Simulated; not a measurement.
System: Al$_{6}$Tc.

Space group Cmcm. The cell comes from a database of computed structures, not from a measurement.

```cif
data_structure
_symmetry_space_group_name_H-M 'P 1'
_symmetry_Int_Tables_number 1
_cell_length_a 7.5709
_cell_length_b 6.5361
_cell_length_c 8.9772
_cell_angle_alpha 90.000
_cell_angle_beta 90.000
_cell_angle_gamma 90.000
_cell_volume 444.23
loop_
_atom_site_label
_atom_site_type_symbol
_atom_site_fract_x
_atom_site_fract_y
_atom_site_fract_z
_atom_site_occupancy
Al1 Al 0.32422 0.00000 0.00000 1
Al2 Al 0.82422 0.50000 0.00000 1
Al3 Al 0.17578 0.50000 0.50000 1
Al4 Al 0.67578 0.00000 0.50000 1
Al5 Al 0.17578 0.50000 0.00000 1
Al6 Al 0.67578 0.00000 0.00000 1
Al7 Al 0.32422 0.00000 0.50000 1
Al8 Al 0.82422 0.50000 0.50000 1
Al9 Al 0.00000 0.13437 0.60062 1
Al10 Al 0.50000 0.63437 0.60062 1
Al11 Al 0.00000 0.86563 0.10062 1
Al12 Al 0.50000 0.36563 0.10062 1
Al13 Al 0.00000 0.13437 0.89938 1
Al14 Al 0.50000 0.63437 0.89938 1
Al15 Al 0.00000 0.86563 0.39938 1
Al16 Al 0.50000 0.36563 0.39938 1
Al17 Al 0.18146 0.20822 0.25000 1
Al18 Al 0.68146 0.70822 0.25000 1
Al19 Al 0.31854 0.29178 0.75000 1
Al20 Al 0.81854 0.79178 0.75000 1
Al21 Al 0.31854 0.70822 0.25000 1
Al22 Al 0.81854 0.20822 0.25000 1
Al23 Al 0.18146 0.79178 0.75000 1
Al24 Al 0.68146 0.29178 0.75000 1
Tc1 Tc 0.00000 0.54246 0.25000 1
Tc2 Tc 0.50000 0.04246 0.25000 1
Tc3 Tc 0.00000 0.45754 0.75000 1
Tc4 Tc 0.50000 0.95754 0.75000 1
```

Method: DFT PBEsol, scalar-relativistic, plane waves, PAW.

### What will a map of ρ − Σ ρ(atoms) show?

Al–Tc (2.50 Å): Δρ is +0.07 e/Å³ at the midpoint.
Al–Al (2.52 Å): Δρ is +0.05 e/Å³ at the midpoint.
Over the whole cell, outside the masked cores, the largest gain, 0.07 e/Å³, lies 1.2 Å from an aluminium nucleus and 1.3 Å from a technetium one, and the largest loss lies at the edge of the masked core of Al.
The rearranged charge, half the integral of |Δρ|, is about 0.19 e an atom.
Bader charges: Al +0.47 to +0.99 and Tc −4.57 e. Among metals such charges hang on how the charge between the atoms is shared out.

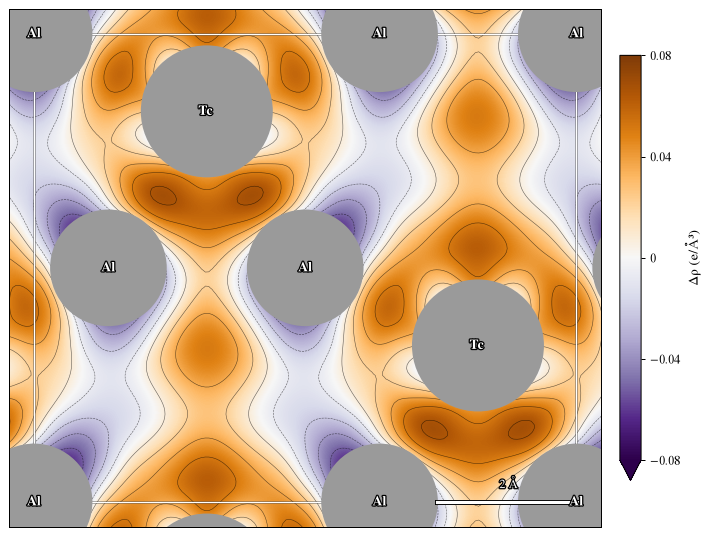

Computed deformation density: a map on the (001) plane of the conventional cell, with grey discs over the atomic cores.

Cores are masked to 0.8 Å (Al) and 0.9 Å (Tc).

Core electrons are frozen (PAW), so the fields are smoothed inside the atomic spheres.

The run took 2.3 min on 4 threads of Arm Neoverse N1 (shared host), peak memory 1.3 GiB.
